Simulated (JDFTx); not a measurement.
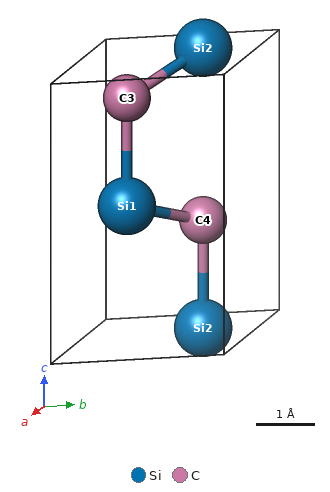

The input geometry (ball-and-stick view of the cell of the calculation, seen slightly off an axis; atoms are numbered from 1 in the order of the input). Near neighbours in the crystal (not all of them lie inside the picture): Si has 4 C at 1.87 to 1.94 Å; C has 4 Si at 1.87 to 1.94 Å.

# Geometry relaxation of SiC (part 1 of 2)

SiC (4 atoms in the cell), computed with Kohn-Sham DFT of a periodic cell, PBEsol, PseudoDojo-SR-PBEsol-0.4.1-standard, no spin polarisation (JDFTx 1.7.0 (patched build)).

The structure derives from an entry of the Crystallography Open Database.

Output
```
*************** JDFTx 1.7.0 (patched build) ***************

Input parsed successfully to the following command list (including defaults):
[... the input with its defaults ...]

---------- Setting up symmetries ----------

Found 24 point-group symmetries of the bravais lattice
Found 12 space-group symmetries with basis
Applied RMS atom displacement 3.35602e-10 bohrs to make symmetries exact.

---------- Initializing the Grid ----------
R =
[       5.8128      -2.9064            0  ]
[            0      5.03403            0  ]
[            0            0      9.53934  ]
unit cell volume = 279.138
G =
[    1.08092   0.624071         -0  ]
[          0    1.24814          0  ]
[          0         -0   0.658661  ]
Minimum fftbox size, Smin = [  48  48  80  ]
Chosen fftbox size, S = [  48  48  80  ]

---------- Initializing tighter grid for wavefunction operations ----------
R =
[       5.8128      -2.9064            0  ]
[            0      5.03403            0  ]
[            0            0      9.53934  ]
unit cell volume = 279.138
G =
[    1.08092   0.624071         -0  ]
[          0    1.24814          0  ]
[          0         -0   0.658661  ]
Minimum fftbox size, Smin = [  36  36  56  ]
Chosen fftbox size, S = [  36  36  56  ]

---------- Exchange Correlation functional ----------
Initalized PBEsol GGA exchange.
Initalized PBEsol GGA correlation.

---------- Setting up pseudopotentials ----------
Width of ionic core gaussian charges (only for fluid interactions / plotting) set to 0

Reading pseudopotential file 'pseudo/Si.upf':
  'Si' pseudopotential, 'PBESOL' functional
  Generated using ONCVPSP code by D. R. Hamann
  4 valence electrons, 2 orbitals, 6 projectors, 1001 radial grid points, with lMax = 2
    3S    l: 0   occupation:  2.0   eigenvalue: -0.395742
    3P    l: 1   occupation:  2.0   eigenvalue: -0.149099
  Core radius for overlap checks: 1.86 bohrs.

Reading pseudopotential file 'pseudo/C.upf':
  'C' pseudopotential, 'PBESOL' functional
  Generated using ONCVPSP code by D. R. Hamann
  4 valence electrons, 2 orbitals, 4 projectors, 1001 radial grid points, with lMax = 1
    2S    l: 0   occupation:  2.0   eigenvalue: -0.501565
    2P    l: 1   occupation:  2.0   eigenvalue: -0.192331
  Core radius for overlap checks: 1.21 bohrs.

Initialized 2 species with 4 total atoms.

Folded 1 k-points by 10x10x5 to 500 k-points.

---------- Setting up k-points, bands, fillings ----------
Adding inversion symmetry to k-mesh for non-inversion-symmetric unit cell.
Reduced to 42 k-points under symmetry.
Computing the number of bands and number of electrons
Calculating initial fillings.
nElectrons:  16.000000   nBands: 14   nStates: 42

----- Setting up reduced wavefunction bases (one per k-point) -----
average nbasis = 3499.894 , ideal nbasis = 3500.169

---------- Setting up ewald sum ----------
Optimum gaussian width for ewald sums = 2.069378 bohr.
Real space sum over 1089 unit cells with max indices [  5  5  4  ]
Reciprocal space sum over 2873 terms with max indices [  6  6  8  ]

---------- Allocating electronic variables ----------
Initializing wave functions:  linear combination of atomic orbitals
Si pseudo-atom occupations:   s ( 2 )  p ( 2 )
C pseudo-atom occupations:   s ( 2 )  p ( 2 )
	FillingsUpdate:  mu: +0.520880124  nElectrons: 16.000000
LCAOMinimize: Iter:   0  F: -19.0553100374038422  |grad|_K:  8.215e-03  alpha:  1.000e+00
	FillingsUpdate:  mu: +0.483151698  nElectrons: 16.000000
LCAOMinimize: Iter:   1  F: -19.2384072130619899  |grad|_K:  1.968e-04  alpha:  4.243e-01  linmin: -5.937e-01  cgtest:  8.830e-01
LCAOMinimize: Encountered beta<0, resetting CG.
[... 5 lines of inner loops ...]
LCAOMinimize: Iter:   4  F: -19.2385292496310534  |grad|_K:  2.706e-07  alpha:  7.689e-01  linmin:  4.663e-05  cgtest:  3.351e-03
	FillingsUpdate:  mu: +0.482809512  nElectrons: 16.000000
LCAOMinimize: Iter:   5  F: -19.2385292498404823  |grad|_K:  5.130e-08  alpha:  4.718e-01  linmin: -6.996e-04  cgtest:  1.394e-03
LCAOMinimize: Converged (|Delta F|<1.000000e-06 for 2 iters).

--------- Lattice Minimization ---------

-------- Electronic minimization -----------
Will mix electronic density at each iteration.
	FillingsUpdate:  mu: +0.482809512  nElectrons: 16.000000
	FillingsUpdate:  mu: +0.403113038  nElectrons: 16.000000
SCF: Cycle:  0   F: -19.401379673931309   dF: -1.629e-01   |Residual|: 8.387e-02   |deigs|: 6.761e-02
	FillingsUpdate:  mu: +0.398798158  nElectrons: 16.000000
SCF: Cycle:  1   F: -19.405029342791824   dF: -3.650e-03   |Residual|: 4.541e-02   |deigs|: 4.823e-03
	FillingsUpdate:  mu: +0.398506966  nElectrons: 16.000000
SCF: Cycle:  2   F: -19.405363243078231   dF: -3.339e-04   |Residual|: 7.085e-03   |deigs|: 1.414e-03
	FillingsUpdate:  mu: +0.399426534  nElectrons: 16.000000
SCF: Cycle:  3   F: -19.405429115569451   dF: -6.587e-05   |Residual|: 4.860e-03   |deigs|: 9.426e-04
	FillingsUpdate:  mu: +0.399314961  nElectrons: 16.000000
SCF: Cycle:  4   F: -19.405440833068909   dF: -1.172e-05   |Residual|: 1.120e-03   |deigs|: 2.201e-04
	FillingsUpdate:  mu: +0.399318670  nElectrons: 16.000000
SCF: Cycle:  5   F: -19.405441680507021   dF: -8.474e-07   |Residual|: 8.803e-04   |deigs|: 1.045e-04
	FillingsUpdate:  mu: +0.399372817  nElectrons: 16.000000
SCF: Cycle:  6   F: -19.405442573163857   dF: -8.927e-07   |Residual|: 2.253e-04   |deigs|: 7.227e-05
	FillingsUpdate:  mu: +0.399384128  nElectrons: 16.000000
SCF: Cycle:  7   F: -19.405442698153330   dF: -1.250e-07   |Residual|: 5.339e-05   |deigs|: 4.360e-05
	FillingsUpdate:  mu: +0.399382945  nElectrons: 16.000000
SCF: Cycle:  8   F: -19.405442733210002   dF: -3.506e-08   |Residual|: 2.572e-05   |deigs|: 3.684e-05
	FillingsUpdate:  mu: +0.399384937  nElectrons: 16.000000
SCF: Cycle:  9   F: -19.405442749225529   dF: -1.602e-08   |Residual|: 1.104e-05   |deigs|: 3.985e-05
	FillingsUpdate:  mu: +0.399385245  nElectrons: 16.000000
SCF: Cycle: 10   F: -19.405442753825412   dF: -4.600e-09   |Residual|: 1.757e-05   |deigs|: 3.377e-05
	FillingsUpdate:  mu: +0.399385242  nElectrons: 16.000000
SCF: Cycle: 11   F: -19.405442756369300   dF: -2.544e-09   |Residual|: 4.322e-06   |deigs|: 3.520e-05
	FillingsUpdate:  mu: +0.399385247  nElectrons: 16.000000
SCF: Cycle: 12   F: -19.405442757028897   dF: -6.596e-10   |Residual|: 2.179e-06   |deigs|: 2.925e-05
	FillingsUpdate:  mu: +0.399385267  nElectrons: 16.000000
SCF: Cycle: 13   F: -19.405442757324842   dF: -2.959e-10   |Residual|: 1.234e-06   |deigs|: 5.892e-05
SCF: Converged (|Delta E|<1.000000e-09 for 2 iters).

Setting wave functions to eigenvectors of Hamiltonian
# Lattice vectors:
R =
[       5.8128      -2.9064            0  ]
[            0      5.03403            0  ]
[            0            0      9.53934  ]
unit cell volume = 279.138

# Strain tensor in Cartesian coordinates:
[            0            0            0  ]
[            0            0            0  ]
[            0            0            0  ]

# Stress tensor in Cartesian coordinates [Eh/a0^3]:
[ -6.64916e-05            0            0  ]
[            0 -6.64916e-05            0  ]
[            0            0  0.000101966  ]

# Ionic positions in lattice coordinates:
ion Si   0.666666666666667   0.333333333333333   0.500000000000000 1
ion Si   0.333333333333333   0.666666666666667   0.000000000000000 1
ion C   0.666666666666667   0.333333333333333   0.885000000000000 1
ion C   0.333333333333333   0.666666666666667   0.385000000000000 1

# Forces in Cartesian coordinates:
force Si   0.000000000000000   0.000000000000000   0.014693033179356 1
force Si   0.000000000000000   0.000000000000000   0.014693033179356 1
force C   0.000000000000000   0.000000000000000  -0.014691868601711 1
force C  -0.000000000000000  -0.000000000000000  -0.014691868601711 1

# Energy components:
   Eewald =      -20.8945946025858653
       EH =        2.3315925146393193
     Eloc =       -6.7837563913217434
      Enl =        0.5961880274157756
      Exc =       -7.5115783456933398
 Exc_core =        1.1052565966001806
       KE =       11.7514494436209187
-------------------------------------
     Etot =      -19.4054427573247565
       TS =        0.0000000000000838
-------------------------------------
        F =      -19.4054427573248418

LatticeMinimize: Iter:   0  F: -19.405442757324842  |grad|_K:  2.998e-02

#--- Lowdin population analysis ---
# oxidation-state Si +1.091 +1.091
# oxidation-state C -1.018 -1.018

-------- Electronic minimization -----------
Will mix electronic density at each iteration.
	FillingsUpdate:  mu: +0.399385267  nElectrons: 16.000000
	FillingsUpdate:  mu: +0.396511848  nElectrons: 16.000000
SCF: Cycle:  0   F: -19.406187824433182   dF: -2.120e-04   |Residual|: 3.716e-03   |deigs|: 1.174e-04
	FillingsUpdate:  mu: +0.396635624  nElectrons: 16.000000
SCF: Cycle:  1   F: -19.406193829243605   dF: -6.005e-06   |Residual|: 1.908e-03   |deigs|: 9.349e-05
	FillingsUpdate:  mu: +0.396774420  nElectrons: 16.000000
SCF: Cycle:  2   F: -19.406195702184604   dF: -1.873e-06   |Residual|: 2.632e-04   |deigs|: 8.577e-05
	FillingsUpdate:  mu: +0.396768945  nElectrons: 16.000000
SCF: Cycle:  3   F: -19.406195926706161   dF: -2.245e-07   |Residual|: 1.237e-04   |deigs|: 1.911e-05
	FillingsUpdate:  mu: +0.396773864  nElectrons: 16.000000
SCF: Cycle:  4   F: -19.406195991546085   dF: -6.484e-08   |Residual|: 3.768e-05   |deigs|: 1.237e-05
	FillingsUpdate:  mu: +0.396769503  nElectrons: 16.000000
SCF: Cycle:  5   F: -19.406196013589962   dF: -2.204e-08   |Residual|: 1.234e-05   |deigs|: 1.184e-05
	FillingsUpdate:  mu: +0.396769354  nElectrons: 16.000000
SCF: Cycle:  6   F: -19.406196021794784   dF: -8.205e-09   |Residual|: 7.287e-06   |deigs|: 1.125e-05
	FillingsUpdate:  mu: +0.396768832  nElectrons: 16.000000
SCF: Cycle:  7   F: -19.406196024648558   dF: -2.854e-09   |Residual|: 4.257e-06   |deigs|: 1.073e-05
	FillingsUpdate:  mu: +0.396769036  nElectrons: 16.000000
SCF: Cycle:  8   F: -19.406196025688288   dF: -1.040e-09   |Residual|: 2.417e-06   |deigs|: 1.228e-05
	FillingsUpdate:  mu: +0.396769055  nElectrons: 16.000000
SCF: Cycle:  9   F: -19.406196026021135   dF: -3.328e-10   |Residual|: 3.945e-06   |deigs|: 1.066e-05
	FillingsUpdate:  mu: +0.396769005  nElectrons: 16.000000
SCF: Cycle: 10   F: -19.406196026165837   dF: -1.447e-10   |Residual|: 3.216e-06   |deigs|: 2.541e-05
SCF: Converged (|Delta E|<1.000000e-09 for 2 iters).

Setting wave functions to eigenvectors of Hamiltonian
# Lattice vectors:
R =
[      5.81532     -2.90766            0  ]
[ -2.50888e-14      5.03622            0  ]
[            0            0      9.53298  ]
unit cell volume = 279.195

# Strain tensor in Cartesian coordinates:
[   0.00043455            0            0  ]
[            0   0.00043455            0  ]
[            0            0 -0.000666392  ]

# Stress tensor in Cartesian coordinates [Eh/a0^3]:
[  -3.5343e-05            0            0  ]
[            0  -3.5343e-05            0  ]
[            0            0  6.04043e-05  ]

# Ionic positions in lattice coordinates:
ion Si   0.666666666666667   0.333333333333333   0.501540196153643 1
ion Si   0.333333333333333   0.666666666666667   0.001540196153643 1
ion C   0.666666666666667   0.333333333333333   0.883459803846357 1
ion C   0.333333333333333   0.666666666666667   0.383459803846357 1

# Forces in Cartesian coordinates:
force Si   0.000000000000000   0.000000000000000   0.009948598971826 1
force Si  -0.000000000000000   0.000000000000000   0.009948598971826 1
force C  -0.000000000000000  -0.000000000000000  -0.009947945727605 1
force C   0.000000000000000   0.000000000000000  -0.009947945727605 1

# Energy components:
   Eewald =      -20.8973575922187784
       EH =        2.3293412742322741
     Eloc =       -6.7771239693733438
      Enl =        0.5964383422591364
      Exc =       -7.5106959837918810
 Exc_core =        1.1052565247062860
       KE =       11.7479453780205407
-------------------------------------
     Etot =      -19.4061960261657660
       TS =        0.0000000000000724
-------------------------------------
        F =      -19.4061960261658371

LatticeMinimize: Iter:   1  F: -19.406196026165837  |grad|_K:  2.018e-02  alpha:  1.000e+00  linmin: -6.951e-01

#--- Lowdin population analysis ---
# oxidation-state Si +1.090 +1.090
# oxidation-state C -1.017 -1.017

-------- Electronic minimization -----------
Will mix electronic density at each iteration.
	FillingsUpdate:  mu: +0.396769005  nElectrons: 16.000000
	FillingsUpdate:  mu: +0.393733132  nElectrons: 16.000000
SCF: Cycle:  0   F: -19.405692886207436   dF: -1.469e-02   |Residual|: 3.997e-02   |deigs|: 1.218e-03
	FillingsUpdate:  mu: +0.393812282  nElectrons: 16.000000
SCF: Cycle:  1   F: -19.406564957095096   dF: -8.721e-04   |Residual|: 1.781e-02   |deigs|: 6.097e-04
	FillingsUpdate:  mu: +0.393939495  nElectrons: 16.000000
SCF: Cycle:  2   F: -19.406770729567423   dF: -2.058e-04   |Residual|: 2.867e-03   |deigs|: 5.094e-04
	FillingsUpdate:  mu: +0.393902225  nElectrons: 16.000000
SCF: Cycle:  3   F: -19.406771715279504   dF: -9.857e-07   |Residual|: 9.490e-04   |deigs|: 3.369e-05
	FillingsUpdate:  mu: +0.393904254  nElectrons: 16.000000
SCF: Cycle:  4   F: -19.406772191653786   dF: -4.764e-07   |Residual|: 1.314e-04   |deigs|: 2.114e-05
	FillingsUpdate:  mu: +0.393905227  nElectrons: 16.000000
SCF: Cycle:  5   F: -19.406772269182429   dF: -7.753e-08   |Residual|: 7.539e-05   |deigs|: 3.151e-06
	FillingsUpdate:  mu: +0.393902561  nElectrons: 16.000000
SCF: Cycle:  6   F: -19.406772297179735   dF: -2.800e-08   |Residual|: 1.985e-05   |deigs|: 2.938e-06
	FillingsUpdate:  mu: +0.393902054  nElectrons: 16.000000
SCF: Cycle:  7   F: -19.406772307180354   dF: -1.000e-08   |Residual|: 1.122e-05   |deigs|: 2.310e-06
	FillingsUpdate:  mu: +0.393902284  nElectrons: 16.000000
SCF: Cycle:  8   F: -19.406772311455430   dF: -4.275e-09   |Residual|: 6.900e-06   |deigs|: 2.378e-06
	FillingsUpdate:  mu: +0.393902096  nElectrons: 16.000000
SCF: Cycle:  9   F: -19.406772312777658   dF: -1.322e-09   |Residual|: 2.162e-06   |deigs|: 2.441e-06
	FillingsUpdate:  mu: +0.393902178  nElectrons: 16.000000
SCF: Cycle: 10   F: -19.406772313469233   dF: -6.916e-10   |Residual|: 1.726e-06   |deigs|: 3.270e-06
	FillingsUpdate:  mu: +0.393902096  nElectrons: 16.000000
SCF: Cycle: 11   F: -19.406772313657388   dF: -1.882e-10   |Residual|: 4.795e-07   |deigs|: 2.940e-06
SCF: Converged (|Delta E|<1.000000e-09 for 2 iters).

Setting wave functions to eigenvectors of Hamiltonian
# Lattice vectors:
R =
[      5.81703     -2.90851            0  ]
[ -4.20256e-14      5.03769            0  ]
[            0            0      9.52518  ]
unit cell volume = 279.13

# Strain tensor in Cartesian coordinates:
[  0.000727523            0            0  ]
[            0  0.000727523            0  ]
[            0            0  -0.00148365  ]

# Stress tensor in Cartesian coordinates [Eh/a0^3]:
[  1.36883e-05            0            0  ]
[            0  1.36883e-05            0  ]
[            0            0  -2.9586e-05  ]

# Ionic positions in lattice coordinates:
ion Si   0.666666666666667   0.333333333333333   0.504616733551331 1
ion Si   0.333333333333333   0.666666666666667   0.004616733551331 1
ion C   0.666666666666667   0.333333333333333   0.880383266448669 1
ion C   0.333333333333333   0.666666666666667   0.380383266448669 1

# Forces in Cartesian coordinates:
force Si  -0.000000000000000  -0.000000000000000  -0.000474694491283 1
force Si   0.000000000000000  -0.000000000000000  -0.000474694491283 1
force C   0.000000000000000   0.000000000000000   0.000475799237006 1
force C  -0.000000000000000  -0.000000000000000   0.000475799237006 1

# Energy components:
   Eewald =      -20.9042154090074632
       EH =        2.3257429763810253
     Eloc =       -6.7663238610422933
      Enl =        0.5968704204305577
      Exc =       -7.5103366383822170
 Exc_core =        1.1052564775195632
       KE =       11.7462337204436196
-------------------------------------
     Etot =      -19.4067723136572035
       TS =        0.0000000000001855
-------------------------------------
        F =      -19.4067723136573882

LatticeMinimize: Iter:   2  F: -19.406772313657388  |grad|_K:  1.784e-03  alpha:  1.000e+00  linmin:  1.113e-01

#--- Lowdin population analysis ---
# oxidation-state Si +1.088 +1.088
# oxidation-state C -1.015 -1.015

-------- Electronic minimization -----------
Will mix electronic density at each iteration.
	FillingsUpdate:  mu: +0.393902096  nElectrons: 16.000000
	FillingsUpdate:  mu: +0.393913030  nElectrons: 16.000000
SCF: Cycle:  0   F: -19.406777173686770   dF: -2.575e-06   |Residual|: 5.345e-04   |deigs|: 2.959e-06
	FillingsUpdate:  mu: +0.393912326  nElectrons: 16.000000
SCF: Cycle:  1   F: -19.406777503472643   dF: -3.298e-07   |Residual|: 2.595e-04   |deigs|: 1.145e-05
	FillingsUpdate:  mu: +0.393908864  nElectrons: 16.000000
SCF: Cycle:  2   F: -19.406777577675410   dF: -7.420e-08   |Residual|: 5.073e-05   |deigs|: 1.040e-05
	FillingsUpdate:  mu: +0.393910497  nElectrons: 16.000000
SCF: Cycle:  3   F: -19.406777589723031   dF: -1.205e-08   |Residual|: 2.316e-05   |deigs|: 2.034e-06
	FillingsUpdate:  mu: +0.393910973  nElectrons: 16.000000
SCF: Cycle:  4   F: -19.406777593392171   dF: -3.669e-09   |Residual|: 5.330e-06   |deigs|: 1.448e-06
	FillingsUpdate:  mu: +0.393910962  nElectrons: 16.000000
SCF: Cycle:  5   F: -19.406777594695811   dF: -1.304e-09   |Residual|: 4.111e-06   |deigs|: 1.457e-06
	FillingsUpdate:  mu: +0.393910975  nElectrons: 16.000000
SCF: Cycle:  6   F: -19.406777595008226   dF: -3.124e-10   |Residual|: 9.768e-07   |deigs|: 1.375e-06
	FillingsUpdate:  mu: +0.393911067  nElectrons: 16.000000
SCF: Cycle:  7   F: -19.406777595144654   dF: -1.364e-10   |Residual|: 1.147e-06   |deigs|: 3.314e-06
SCF: Converged (|Delta E|<1.000000e-09 for 2 iters).

Setting wave functions to eigenvectors of Hamiltonian
# Lattice vectors:
R =
[      5.81576     -2.90788            0  ]
[ -2.94296e-14       5.0366            0  ]
[            0            0      9.52987  ]
unit cell volume = 279.145

# Strain tensor in Cartesian coordinates:
[  0.000509828            0            0  ]
[            0  0.000509828            0  ]
[            0            0 -0.000992851  ]

# Stress tensor in Cartesian coordinates [Eh/a0^3]:
[  7.61012e-06            0            0  ]
[            0  7.61012e-06            0  ]
[            0            0 -1.64399e-05  ]

# Ionic positions in lattice coordinates:
ion Si   0.666666666666667   0.333333333333333   0.504479957458961 1
ion Si   0.333333333333333   0.666666666666667   0.004479957458961 1
ion C   0.666666666666667   0.333333333333333   0.880520042541039 1
ion C   0.333333333333333   0.666666666666667   0.380520042541039 1

# Forces in Cartesian coordinates:
force Si  -0.000000000000000   0.000000000000000   0.000154385829382 1
force Si   0.000000000000000   0.000000000000000   0.000154385829382 1
force C   0.000000000000000   0.000000000000000  -0.000153868614389 1
force C   0.000000000000000  -0.000000000000000  -0.000153868614389 1

# Energy components:
   Eewald =      -20.9037594576969070
       EH =        2.3257520397784570
     Eloc =       -6.7666421611804468
      Enl =        0.5969028572524980
      Exc =       -7.5102543953941279
 Exc_core =        1.1052564784518097
       KE =       11.7459670436442352
-------------------------------------
     Etot =      -19.4067775951444794
       TS =        0.0000000000001741
```

The command was `jdftx -c 1 -i SiC.in -o SiC.out`.
